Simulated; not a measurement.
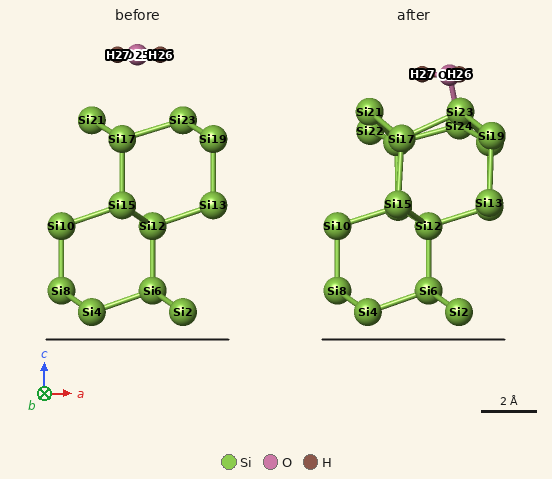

The structure of a slab of composition Si24H2O (cut from the Fd-3m phase) before (left) and after (right) a constrained relaxation, at one scale.

Style: ball-and-stick. Shown: the cell of the calculation, outlined in the plane, without the vacuum (origin shifted), along the b axis.

Case: 1 H2O a cell, flat, over a bridge Si-Si site. The slab is the (1 1 1) face of Si with H2O on it. 12 atoms are held fixed.

These are results of an electronic-structure code, DFT PBE+D3(BJ), scalar-relativistic, plane waves, PAW, not measurements. Settings: plane-wave cutoff 420 eV; k-point mesh 3 × 3 × 1; occupations gaussian; smearing width 0.05 eV; no spin polarisation; dipole correction; atoms relaxed in a fixed cell; force threshold 0.04 eV/Å; at most 100 steps.

Q: Describe what moved and what it gained.

A: The largest moves, 1.56 Å, are those of O and H atoms. Largest moves by element: O 1.56 Å, H 1.55 Å, Si 0.42 Å. The cell stays as it was. Some distances before and after: O–Si 3.064 → 1.972 Å, Si–Si 2.316 → 2.383 Å, Si–Si 2.415 → 2.350 Å, Si–Si 2.316 → 2.356 Å. New near contacts form: O–Si (3.06 → 1.97 Å). Bond angles that change, for instance: Si–Si–Si 107.2° → 90.8°, Si–Si–Si 107.2° → 94.9°, Si–Si–Si 107.2° → 118.7°. The energy falls by 0.764 eV per cell of the calculation in 14 accepted moves (15 points after the start). Largest force component left free by the constraints: 0.73 eV/Å at the start, 0.023 eV/Å at the end. 1 step only repeated the SCF at the same geometry. Cost: 10 min on 2 threads of Arm Neoverse V1, with other jobs on the host, peak memory 1.6 GiB.

Limits of the set-up: the periodic images lie only 7.7 Å apart, so the values are limited by the cell's size.
